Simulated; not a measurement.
# Run report: Ta$_{12}$C$_{12}$N$_{2}$O, geometry relaxation (part 1 of 3)

- system: Ta$_{12}$C$_{12}$N$_{2}$O (slab, 27 atoms in the cell)
- method: DFT PBE+D3(BJ), scalar-relativistic, plane waves, PAW, no spin polarisation

The structure derives from an entry of the Crystallography Open Database. The input holds or restrains some coordinates. It belongs to a series of runs on one base structure; here: 1 N2O a cell, upright, over a hollow Ta-Ta site.

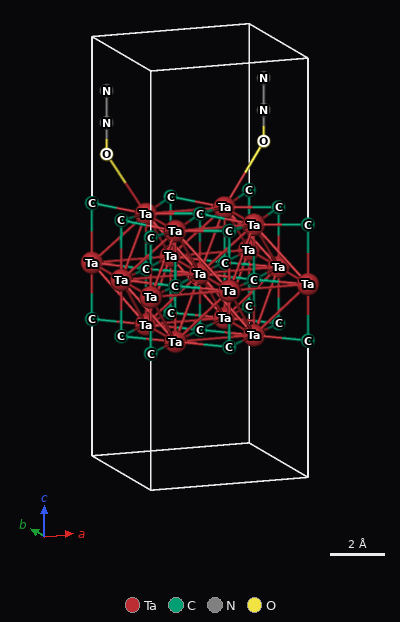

**Figure 1.** The structure as given in the input (ball-and-stick view of the cell of the calculation, with the vacuum cut short, seen slightly off an axis). An atom can appear more than once, as a periodic image.

Summary:

| quantity | value |
| --- | --- |
| outcome | converged under the restraints of the input |
| electrons treated | 220 |
| free energy | −123544.2940 eV |
| work function, top face | 3.55 eV |
| work function, bottom face | 3.12 eV |
| Fermi energy | 3.322 eV |
| gap on the k-point mesh | none (metallic) |
| final volume | 983.05 Å³ |
| work function (upper face) | 3.55 eV |
| largest force (length of the vector) at the end, held atoms and coordinates included | 1.901 eV/Å |
| hardware | 4 threads of Intel Xeon (Granite Rapids), 64 GiB of memory available, shared host |
| wall time | 92 s (CPU time 5.4 min) |
| peak memory | 2.5 GiB |

Notes:

Warnings of the run: the exchange-correlation potential is rough where the density is thin. Spin–orbit coupling is left out, which matters for Ta.

The input:
```yaml
crystal:
  lattice:
    - [6.2855222178, 0.0, 0.0]
    - [0.0, 6.2855222178, 0.0]
    - [0.0, 0.0, 24.8824353835]
  atoms:
    - { symbol: Ta, position: [0.25, 0.25, 0.3215119371] }
    - { symbol: Ta, position: [0.25, 0.75, 0.3215119371] }
    - { symbol: Ta, position: [0.75, 0.25, 0.3215119371] }
    - { symbol: Ta, position: [0.75, 0.75, 0.3215119371] }
    - { symbol: C, position: [0.5, 0.5, 0.3215119371] }
    - { symbol: C, position: [0.5, 0.0, 0.3215119371] }
    - { symbol: C, position: [0.0, 0.5, 0.3215119371] }
    - { symbol: C, position: [0.0, 0.0, 0.3215119371] }
    - { symbol: Ta, position: [0.5, 0.5, 0.4084966064] }
    - { symbol: Ta, position: [0.5, 0.0, 0.4084966064] }
    - { symbol: Ta, position: [0.0, 0.5, 0.4084966064] }
    - { symbol: Ta, position: [0.0, 0.0, 0.4084966064] }
    - { symbol: C, position: [0.75, 0.75, 0.4071982943] }
    - { symbol: C, position: [0.75, 0.25, 0.4071982943] }
    - { symbol: C, position: [0.25, 0.75, 0.4071982943] }
    - { symbol: C, position: [0.25, 0.25, 0.4071982943] }
    - { symbol: Ta, position: [0.75, 0.75, 0.492265273] }
    - { symbol: Ta, position: [0.75, 0.25, 0.492265273] }
    - { symbol: Ta, position: [0.25, 0.75, 0.492265273] }
    - { symbol: Ta, position: [0.25, 0.25, 0.492265273] }
    - { symbol: C, position: [0.0, 0.0, 0.5005489221] }
    - { symbol: C, position: [0.0, 0.5, 0.5005489221] }
    - { symbol: C, position: [0.5, 0.0, 0.5005489221] }
    - { symbol: C, position: [0.5, 0.5, 0.5005489221] }
    - { symbol: "N", position: [0.0, 0.75, 0.6869414487] }
    - { symbol: "N", position: [0.0, 0.75, 0.6375130073] }
    - { symbol: O, position: [0.0, 0.75, 0.5889647048] }
basis:
  ecutwfc: 420
kpoints:
  mp_grid: { grid: [3, 3, 1] }
hamiltonian:
  xc: pbe
  dispersion: d3bj
scf:
  occupations: { method: gaussian, width: 0.1 }
output:
  forces: true
  eigenvalues: true
  write_density: true
  write_potential: true
  elf: true
  volumetric_format: npy
relax:
  adjacent_minimum: "off"
  f_tol: 0.04
  max_steps: 100
  constraints: [{ sites: [0, 1, 2, 3, 4, 5, 6, 7] }]
efield:
  axis: 3
  dipole_correction: true
  ramp_width: 0.04
```

Launched with:
```bash
dft run input.yaml --threads 4 --pin off --max-ram 10240MiB --backend cpu --events-out ev --progress --plain --runs-dir out
```

Log:
```
Engine: dft, x86_64-unknown-linux-gnu
Pseudopotentials: kind: paw
Pseudopotential: Ta, paw, valence charge 13, recommended cutoff 420 eV (normal), Ta.paw
Pseudopotential: C, paw, valence charge 4, recommended cutoff 420 eV (normal), C.paw
Pseudopotential: N, paw, valence charge 5, recommended cutoff 420 eV (normal), N.paw
Pseudopotential: O, paw, valence charge 6, recommended cutoff 420 eV (normal), O.paw
Functional definition: PBE
  parameter kappa = 0.804
  parameter beta = 0.06672455060314922
  exchange = pbe_x(kappa = kappa, mu = beta*pi^2/3)
  correlation = pbe_c(beta = beta)
Crystal: 27 atoms, lattice volume = 983.050 Å³
Basis set: ecut = 420 eV, 19215 PW (Γ), exchange–correlation on 90×90×360 points (8 copies of the dense FFT grid, shifted against one another)
Bands: 137, of which v1, the nominal top of the filled ones, is band 110 counted from 1 (109 counted from 0)
Symmetry: 4 space group operations
Space group: Pmm2 (ITA 25), of the structure as read, at distance tolerance 9.9e-5 Å
k-points: 4 of 9
Non-local potential: Ta, projectors of the file, l = 0: 3, l = 1: 2, l = 2: 2, l = 3: 1
Non-local potential: C, projectors of the file, l = 0: 2, l = 1: 2, l = 2: 1
Non-local potential: N, projectors of the file, l = 0: 2, l = 1: 2, l = 2: 1
Non-local potential: O, projectors of the file, l = 0: 2, l = 1: 2, l = 2: 1
PAW form: soft (Blöchl's): semilocal exchange-correlation on the pseudo side does not see the compensation charge
PAW one-centre angular grid: Ta, 590 points (default); XC on 64 Gauss nodes
PAW one-centre angular grid: C, 110 points (default); XC on 64 Gauss nodes
PAW one-centre angular grid: N, 110 points (default); XC on 64 Gauss nodes
PAW one-centre angular grid: O, 110 points (default); XC on 64 Gauss nodes
Initial density: superposition of atomic densities (neutral atoms: chi_scale 0, normalization atom), corrected by the library's trained network
Initial wavefunctions: pseudopotential atomic-orbital guess
Functional: x = pbe(κ = 0.804, μ = 0.2195149727645171), c = pbe(β = 0.06672455060314922)
SCF iter   1: F=—  HF=-123543.928616 eV  |F-HF|=—  |Δ(HF+E_count)|=         —  Δρ=5.99e-3  dr2=1.86e0  ethr=1.77e-3  p=-0.254 e·Å  D=-4.67e-2 V/Å  ΔV_dip=1.16 eV  dr2_dipole=2.74e-2  V_vac-E_F(+/−)=4.60/3.44 eV  ⟨swp⟩=8.0  Hψ=2860  notcnv=0
efield: sawtooth ramp at fractional position 0.9842 (placed from the atoms, in the widest stretch of the axis that holds none; the zero of the levels goes with the place), width 0.0400; the density the first Hamiltonian is built on has a dipole p = -0.254 e·Å; the dipole correction subtracts the counter field D = -4.67e-2 V/Å, which shifts the + side's vacuum level by +1.16 eV against the − side's; the planar-averaged density in the ramp window peaks in size at 4.9e-5 e/Å³
preconditioner: auto → LDOS  [insulator: Δε(μ)=0.120 eV  Ē_g=8.041 eV  σ=0.100 eV  W_gap=0.60  n_scr=148 (ndim 8)  ℏωp=13.1 eV  f_vac=0.625  D(μ)=7.60/eV (n_scr^D=28)  ε∞_Penn≈3.6  β→1.0]
SCF iter   2: F=—  HF=-123544.294896 eV  |F-HF|=—  |Δ(HF+E_count)|=   3.66e-1  Δρ=1.65e-2  dr2=4.72e0  ethr=8.44e-4  p=-0.209 e·Å  D=-3.84e-2 V/Å  ΔV_dip=0.96 eV  dr2_dipole=3.13e-2  V_vac-E_F(+/−)=4.06/3.10 eV  ⟨swp⟩=3.8  Hψ=1172  notcnv=0  defer=62  recentre
SCF iter   3: F=—  HF=-123543.716569 eV  |F-HF|=—  |Δ(HF+E_count)|=   5.78e-1  Δρ=2.98e-3  dr2=3.16e-1  ethr=8.44e-4  p=-0.214 e·Å  D=-3.93e-2 V/Å  ΔV_dip=0.98 eV  dr2_dipole=2.32e-2  V_vac-E_F(+/−)=4.25/3.27 eV  ⟨swp⟩=3.5  Hψ=1195  notcnv=0  defer=50
SCF iter   4: F=—  HF=-123543.670732 eV  |F-HF|=—  |Δ(HF+E_count)|=   4.58e-2  Δρ=1.54e-3  dr2=3.69e-2  ethr=1.44e-4  p=-0.159 e·Å  D=-2.92e-2 V/Å  ΔV_dip=0.73 eV  dr2_dipole=3.67e-3  V_vac-E_F(+/−)=3.90/3.18 eV  ⟨swp⟩=2.2  Hψ=835  notcnv=0  defer=46
SCF iter   5: F=—  HF=-123543.666655 eV  |F-HF|=—  |Δ(HF+E_count)|=   4.08e-3  Δρ=8.13e-4  dr2=7.20e-3  ethr=1.68e-5  p=-0.146 e·Å  D=-2.69e-2 V/Å  ΔV_dip=0.67 eV  dr2_dipole=9.26e-5  V_vac-E_F(+/−)=3.81/3.14 eV  ⟨swp⟩=2.2  Hψ=835  notcnv=0  defer=52
SCF iter   6: F=—  HF=-123543.666568 eV  |F-HF|=—  |Δ(HF+E_count)|=   8.63e-5  Δρ=1.48e-4  dr2=5.27e-4  ethr=3.27e-6  p=-0.143 e·Å  D=-2.64e-2 V/Å  ΔV_dip=0.66 eV  dr2_dipole=5.46e-5  V_vac-E_F(+/−)=3.79/3.14 eV  ⟨swp⟩=2.2  Hψ=739  notcnv=0  defer=53
SCF iter   7: F=—  HF=-123543.666917 eV  |F-HF|=—  |Δ(HF+E_count)|=   3.48e-4  Δρ=5.50e-5  dr2=8.33e-5  ethr=2.40e-7  p=-0.141 e·Å  D=-2.60e-2 V/Å  ΔV_dip=0.65 eV  dr2_dipole=1.11e-5  V_vac-E_F(+/−)=3.77/3.12 eV  ⟨swp⟩=2.8  Hψ=734  notcnv=0  defer=53
SCF iter   8: F=-123543.666925 eV  HF=-123543.666930 eV  |F-HF|=5.21e-6  |Δ(HF+E_count)|=   1.32e-5  Δρ=2.33e-5  dr2=1.43e-5  ethr=1.82e-8  p=-0.142 e·Å  D=-2.62e-2 V/Å  ΔV_dip=0.65 eV  dr2_dipole=1.10e-7  V_vac-E_F(+/−)=3.77/3.12 eV  ⟨swp⟩=32.2  Hψ=7501  notcnv=0
SCF 1 converged in 8 iterations: F = -123543.666925 eV  dr2 = 1.43e-5
  greatest PAW one-centre occupation: 0.999 electrons in one spin orbital (limit 2), on the Ta atom at site 11 (counted from 0), in its partial waves of l = 0
relax step   1: F+E_penalty+E_count = -123543.66692482 eV  Δ(F+E_penalty+E_count) = +0.000e0 eV  max|allowed force component| = 7.132e0 eV/Å  Δτ_max = 0.0000 Å  (8 SCF iters, dr2 threshold 4.00e-5 eV, accepted)
Initial density: handed on by an earlier stage of this run
Initial wavefunctions: those handed on with the density
iter 1 solved again at ethr=3.76e-4 eV; its pass at ethr=3.10e-3 eV (dr2=8.28e-1 eV) is discarded
SCF iter   1: F=—  HF=-123544.349419 eV  |F-HF|=—  |Δ(HF+E_count)|=         —  Δρ=1.59e-2  dr2=8.31e-1  ethr=3.76e-4  p=-0.142 e·Å  D=-2.62e-2 V/Å  ΔV_dip=0.65 eV  dr2_dipole=2.75e-2  V_vac-E_F(+/−)=3.77/3.11 eV  ⟨swp⟩=1.0  Hψ=2055  notcnv=0  defer=29
efield: sawtooth ramp at fractional position 0.9842 (handed on by an earlier solve), width 0.0400; the density the first Hamiltonian is built on has a dipole p = -0.142 e·Å; the dipole correction subtracts the counter field D = -2.62e-2 V/Å, which shifts the + side's vacuum level by +0.65 eV against the − side's; the planar-averaged density in the ramp window peaks in size at 6.4e-6 e/Å³
preconditioner: auto → LDOS  [insulator: Δε(μ)=0.106 eV  Ē_g=7.859 eV  σ=0.100 eV  W_gap=0.54  n_scr=148 (ndim 8)  ℏωp=13.0 eV  f_vac=0.623  D(μ)=10.42/eV (n_scr^D=38)  ε∞_Penn≈3.7  β→1.0]
SCF iter   2: F=—  HF=-123544.754934 eV  |F-HF|=—  |Δ(HF+E_count)|=   4.06e-1  Δρ=1.79e-2  dr2=3.29e0  ethr=3.76e-4  p=-0.005 e·Å  D=-9.37e-4 V/Å  ΔV_dip=0.02 eV  dr2_dipole=6.09e-2  V_vac-E_F(+/−)=3.14/3.12 eV  ⟨swp⟩=4.0  Hψ=1425  notcnv=0  defer=44  recentre
SCF iter   3: F=—  HF=-123544.244532 eV  |F-HF|=—  |Δ(HF+E_count)|=   5.10e-1  Δρ=8.17e-3  dr2=4.33e-1  ethr=3.76e-4  p=-0.126 e·Å  D=-2.31e-2 V/Å  ΔV_dip=0.58 eV  dr2_dipole=1.85e-2  V_vac-E_F(+/−)=3.69/3.12 eV  ⟨swp⟩=3.5  Hψ=1437  notcnv=0  defer=35
SCF iter   4: F=—  HF=-123544.173913 eV  |F-HF|=—  |Δ(HF+E_count)|=   7.06e-2  Δρ=2.23e-3  dr2=4.65e-2  ethr=1.97e-4  p=-0.075 e·Å  D=-1.38e-2 V/Å  ΔV_dip=0.34 eV  dr2_dipole=6.63e-8  V_vac-E_F(+/−)=3.46/3.12 eV  ⟨swp⟩=2.8  Hψ=800  notcnv=0  defer=35
SCF iter   5: F=—  HF=-123544.165100 eV  |F-HF|=—  |Δ(HF+E_count)|=   8.81e-3  Δρ=3.93e-4  dr2=1.31e-3  ethr=2.11e-5  p=-0.081 e·Å  D=-1.49e-2 V/Å  ΔV_dip=0.37 eV  dr2_dipole=2.44e-4  V_vac-E_F(+/−)=3.49/3.12 eV  ⟨swp⟩=3.0  Hψ=754  notcnv=0  defer=38
SCF iter   6: F=—  HF=-123544.165135 eV  |F-HF|=—  |Δ(HF+E_count)|=   3.56e-5  Δρ=1.45e-4  dr2=2.68e-4  ethr=5.94e-7  p=-0.076 e·Å  D=-1.39e-2 V/Å  ΔV_dip=0.35 eV  dr2_dipole=2.20e-6  V_vac-E_F(+/−)=3.46/3.12 eV  ⟨swp⟩=3.0  Hψ=894  notcnv=0  defer=38
SCF iter   7: F=-123544.165089 eV  HF=-123544.165107 eV  |F-HF|=1.79e-5  |Δ(HF+E_count)|=   2.82e-5  Δρ=3.53e-5  dr2=2.27e-5  ethr=4.55e-8  p=-0.076 e·Å  D=-1.39e-2 V/Å  ΔV_dip=0.35 eV  dr2_dipole=2.33e-6  V_vac-E_F(+/−)=3.46/3.12 eV  ⟨swp⟩=27.0  Hψ=6582  notcnv=0
SCF 2 converged in 7 iterations: F = -123544.165089 eV  dr2 = 2.27e-5
[... from here on the iterations of each SCF are left out, up to the last one ...]
relax step   2: F+E_penalty+E_count = -123544.16508901 eV  Δ(F+E_penalty+E_count) = -4.982e-1 eV  max|allowed force component| = 1.953e0 eV/Å  Δτ_max = 0.1945 Å  (7 SCF iters, dr2 threshold 1.00e-4 eV, accepted)
efield: sawtooth ramp at fractional position 0.9842 (handed on by an earlier solve), width 0.0400; the density the first Hamiltonian is built on has a dipole p = -0.076 e·Å; the dipole correction subtracts the counter field D = -1.39e-2 V/Å, which shifts the + side's vacuum level by +0.35 eV against the − side's; the planar-averaged density in the ramp window peaks in size at 5.8e-6 e/Å³
preconditioner: auto → LDOS  [metal: Δε(μ)=0.086 eV  Ē_g=7.863 eV  σ=0.100 eV  W_gap=0.45  n_scr=148 (ndim 8)  ℏωp=13.0 eV  f_vac=0.622  D(μ)=11.58/eV (n_scr^D=58)  β→1.0]
SCF 3 converged in 7 iterations: F = -123544.244060 eV  dr2 = 7.92e-6
relax step   3: F+E_penalty+E_count = -123544.24406046 eV  Δ(F+E_penalty+E_count) = -7.897e-2 eV  max|allowed force component| = 7.294e-1 eV/Å  Δτ_max = 0.1930 Å  (7 SCF iters, dr2 threshold 1.00e-4 eV, accepted)
efield: sawtooth ramp at fractional position 0.9842 (handed on by an earlier solve), width 0.0400; the density the first Hamiltonian is built on has a dipole p = -0.070 e·Å; the dipole correction subtracts the counter field D = -1.29e-2 V/Å, which shifts the + side's vacuum level by +0.32 eV against the − side's; the planar-averaged density in the ramp window peaks in size at 6.2e-6 e/Å³
preconditioner: auto → LDOS  [metal: Δε(μ)=0.084 eV  Ē_g=7.845 eV  σ=0.100 eV  W_gap=0.44  n_scr=148 (ndim 8)  ℏωp=13.0 eV  f_vac=0.621  D(μ)=11.79/eV (n_scr^D=58)  β→1.0]
SCF 4 converged in 7 iterations: F = -123544.279565 eV  dr2 = 1.63e-5
relax step   4: F+E_penalty+E_count = -123544.27956524 eV  Δ(F+E_penalty+E_count) = -3.550e-2 eV  max|allowed force component| = 2.581e-1 eV/Å  Δτ_max = 0.1914 Å  (7 SCF iters, dr2 threshold 3.99e-5 eV, accepted)
efield: sawtooth ramp at fractional position 0.9842 (handed on by an earlier solve), width 0.0400; the density the first Hamiltonian is built on has a dipole p = -0.082 e·Å; the dipole correction subtracts the counter field D = -1.50e-2 V/Å, which shifts the + side's vacuum level by +0.37 eV against the − side's; the planar-averaged density in the ramp window peaks in size at 5.7e-6 e/Å³
preconditioner: auto → LDOS  [metal: Δε(μ)=0.085 eV  Ē_g=7.842 eV  σ=0.100 eV  W_gap=0.45  n_scr=148 (ndim 8)  ℏωp=13.0 eV  f_vac=0.620  D(μ)=11.93/eV (n_scr^D=58)  β→1.0]
SCF 5 converged in 8 iterations: F = -123544.292151 eV  dr2 = 7.96e-7
relax step   5: F+E_penalty+E_count = -123544.29215106 eV  Δ(F+E_penalty+E_count) = -1.259e-2 eV  max|allowed force component| = 8.539e-2 eV/Å  Δτ_max = 0.1678 Å  (8 SCF iters, dr2 threshold 8.34e-6 eV, accepted)
efield: sawtooth ramp at fractional position 0.9842 (handed on by an earlier solve), width 0.0400; the density the first Hamiltonian is built on has a dipole p = -0.090 e·Å; the dipole correction subtracts the counter field D = -1.66e-2 V/Å, which shifts the + side's vacuum level by +0.41 eV against the − side's; the planar-averaged density in the ramp window peaks in size at 5.9e-6 e/Å³
preconditioner: auto → LDOS  [metal: Δε(μ)=0.085 eV  Ē_g=7.831 eV  σ=0.100 eV  W_gap=0.45  n_scr=148 (ndim 8)  ℏωp=13.0 eV  f_vac=0.620  D(μ)=12.00/eV (n_scr^D=58)  β→1.0]
SCF 6 converged in 9 iterations: F = -123544.293819 eV  dr2 = 7.33e-9
relax step   6: F+E_penalty+E_count = -123544.29381936 eV  Δ(F+E_penalty+E_count) = -1.668e-3 eV  max|allowed force component| = 4.951e-2 eV/Å  Δτ_max = 0.0751 Å  (9 SCF iters, accepted)
SCF iter   1: F=—  HF=-123544.299478 eV  |F-HF|=—  |Δ(HF+E_count)|=         —  Δρ=3.00e-3  dr2=2.42e-2  ethr=1.14e-4  p=-0.093 e·Å  D=-1.72e-2 V/Å  ΔV_dip=0.43 eV  dr2_dipole=1.34e-4  V_vac-E_F(+/−)=3.54/3.12 eV  ⟨swp⟩=3.0  Hψ=1013  notcnv=0  defer=29
efield: sawtooth ramp at fractional position 0.9842 (handed on by an earlier solve), width 0.0400; the density the first Hamiltonian is built on has a dipole p = -0.093 e·Å; the dipole correction subtracts the counter field D = -1.72e-2 V/Å, which shifts the + side's vacuum level by +0.43 eV against the − side's; the planar-averaged density in the ramp window peaks in size at 6.1e-6 e/Å³
preconditioner: auto → LDOS  [metal: Δε(μ)=0.089 eV  Ē_g=7.830 eV  σ=0.100 eV  W_gap=0.46  n_scr=148 (ndim 8)  ℏωp=13.0 eV  f_vac=0.620  D(μ)=11.82/eV (n_scr^D=58)  β→1.0]
SCF iter   2: F=—  HF=-123544.310312 eV  |F-HF|=—  |Δ(HF+E_count)|=   1.08e-2  Δρ=2.78e-3  dr2=7.80e-2  ethr=1.10e-5  p=-0.084 e·Å  D=-1.54e-2 V/Å  ΔV_dip=0.38 eV  dr2_dipole=9.36e-4  V_vac-E_F(+/−)=3.50/3.12 eV  ⟨swp⟩=3.0  Hψ=905  notcnv=0  defer=32
SCF iter   3: F=—  HF=-123544.303732 eV  |F-HF|=—  |Δ(HF+E_count)|=   6.58e-3  Δρ=2.09e-3  dr2=5.68e-2  ethr=1.10e-5  p=-0.113 e·Å  D=-2.09e-2 V/Å  ΔV_dip=0.52 eV  dr2_dipole=1.54e-3  V_vac-E_F(+/−)=3.64/3.12 eV  ⟨swp⟩=4.0  Hψ=863  notcnv=0  defer=32
SCF iter   4: F=—  HF=-123544.296123 eV  |F-HF|=—  |Δ(HF+E_count)|=   7.61e-3  Δρ=9.22e-4  dr2=9.08e-3  ethr=1.10e-5  p=-0.101 e·Å  D=-1.86e-2 V/Å  ΔV_dip=0.46 eV  dr2_dipole=1.71e-4  V_vac-E_F(+/−)=3.58/3.12 eV  ⟨swp⟩=2.8  Hψ=608  notcnv=0  defer=32
SCF iter   5: F=—  HF=-123544.294353 eV  |F-HF|=—  |Δ(HF+E_count)|=   1.77e-3  Δρ=1.69e-4  dr2=3.36e-4  ethr=4.13e-6  p=-0.096 e·Å  D=-1.76e-2 V/Å  ΔV_dip=0.44 eV  dr2_dipole=1.26e-5  V_vac-E_F(+/−)=3.55/3.12 eV  ⟨swp⟩=3.0  Hψ=719  notcnv=0  defer=30
SCF iter   6: F=—  HF=-123544.294293 eV  |F-HF|=—  |Δ(HF+E_count)|=   5.97e-5  Δρ=1.65e-5  dr2=3.26e-6  ethr=1.53e-7  p=-0.095 e·Å  D=-1.74e-2 V/Å  ΔV_dip=0.43 eV  dr2_dipole=3.33e-7  V_vac-E_F(+/−)=3.55/3.12 eV  ⟨swp⟩=3.0  Hψ=821  notcnv=0  defer=30
SCF iter   7: F=—  HF=-123544.293971 eV  |F-HF|=—  |Δ(HF+E_count)|=   3.22e-4  Δρ=3.53e-6  dr2=2.46e-7  ethr=1.48e-9  p=-0.095 e·Å  D=-1.74e-2 V/Å  ΔV_dip=0.43 eV  dr2_dipole=1.51e-8  V_vac-E_F(+/−)=3.55/3.12 eV  ⟨swp⟩=3.0  Hψ=989  notcnv=0  defer=28
iter 8 did not close the SCF: its close was put off until two iterations running show no level that it waits for move by more than its bar (scf_convergence_deferred on its scf_iter line)
SCF iter   8: F=-123544.293971 eV  HF=-123544.293971 eV  |F-HF|=1.39e-8  |Δ(HF+E_count)|=   3.76e-8  Δρ=1.28e-6  dr2=2.74e-8  ethr=4.55e-11  p=-0.095 e·Å  D=-1.74e-2 V/Å  ΔV_dip=0.43 eV  dr2_dipole=2.01e-9  V_vac-E_F(+/−)=3.55/3.12 eV  ⟨swp⟩=21.8  Hψ=5190  notcnv=0
iter 9 did not close the SCF: its close was put off until two iterations running show no level that it waits for move by more than its bar (scf_convergence_deferred on its scf_iter line)
SCF iter   9: F=-123544.293971 eV  HF=-123544.293971 eV  |F-HF|=1.31e-9  |Δ(HF+E_count)|=   6.85e-9  Δρ=3.90e-7  dr2=2.51e-9  ethr=1.25e-11  p=-0.095 e·Å  D=-1.74e-2 V/Å  ΔV_dip=0.43 eV  dr2_dipole=8.56e-12  V_vac-E_F(+/−)=3.55/3.12 eV  ⟨swp⟩=9.5  Hψ=3827  notcnv=0
SCF iter  10: F=-123544.293971 eV  HF=-123544.293971 eV  |F-HF|=8.73e-11  |Δ(HF+E_count)|=  1.31e-10  Δρ=1.15e-7  dr2=1.35e-10  ethr=1.14e-12  p=-0.095 e·Å  D=-1.74e-2 V/Å  ΔV_dip=0.43 eV  dr2_dipole=3.16e-13  V_vac-E_F(+/−)=3.55/3.12 eV  ⟨swp⟩=8.2  Hψ=3464  notcnv=0
SCF 7 converged in 10 iterations: F = -123544.293971 eV  dr2 = 1.35e-10
relax step   7: F+E_penalty+E_count = -123544.29397094 eV  Δ(F+E_penalty+E_count) = -1.516e-4 eV  max|allowed force component| = 2.634e-2 eV/Å  Δτ_max = 0.0334 Å  (10 SCF iters, accepted)
```

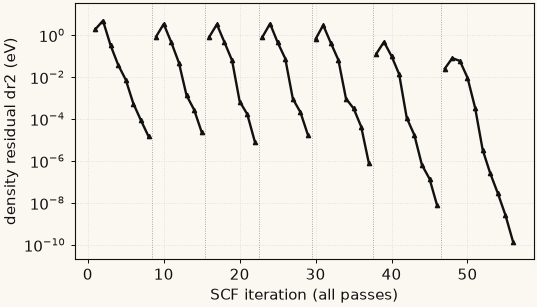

**Figure 2.** Convergence of the self-consistent field: density residual dr2 against the SCF iteration. The dotted lines part the SCF passes of the relaxation: geometry steps, rejected trials and re-solves on a re-selected basis. The 7 passes take 7 to 10 iterations each, 56 in all.
